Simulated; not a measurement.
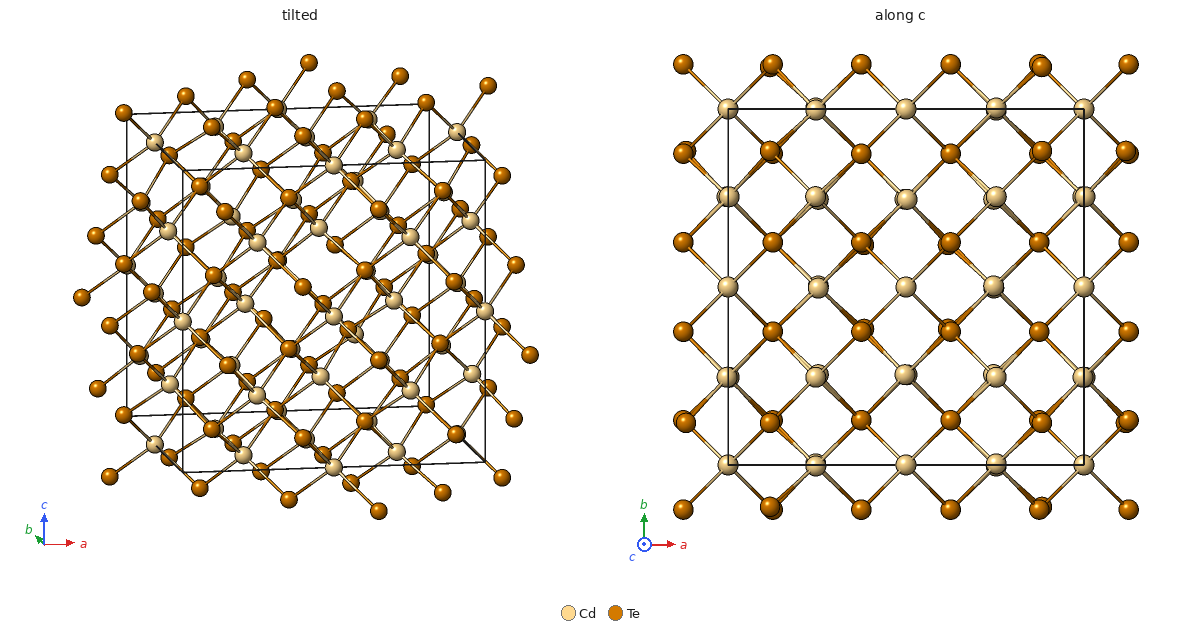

Drawn in the ball-and-stick manner and seen slightly off an axis and along the c axis. Thin lines show the drawn cell (a repeat of the simulation cell), with boundary atoms drawn in all their periodic places. Some neighbours outside the box are added.

The composition is Cd₁₅Te₁₆.

**Describe the environment of the Cd atoms.**

Each Cd has four Te in a tetrahedral arrangement.

**What kind of network do the bonds form?**

The bonds build a three-dimensional framework.

The model was built from a structure listed in the Materials Project, repeated into a supercell with a point defect put in. The atoms were relaxed in a fixed cell with DFT PBE, scalar-relativistic, plane waves, PAW.

Cost: the PBE relaxation behind this (31 atoms in its input) took 6.2 min on 8 threads of Arm Neoverse V2, with a peak memory of 12 GiB. The host was shared, and the program was a development build.
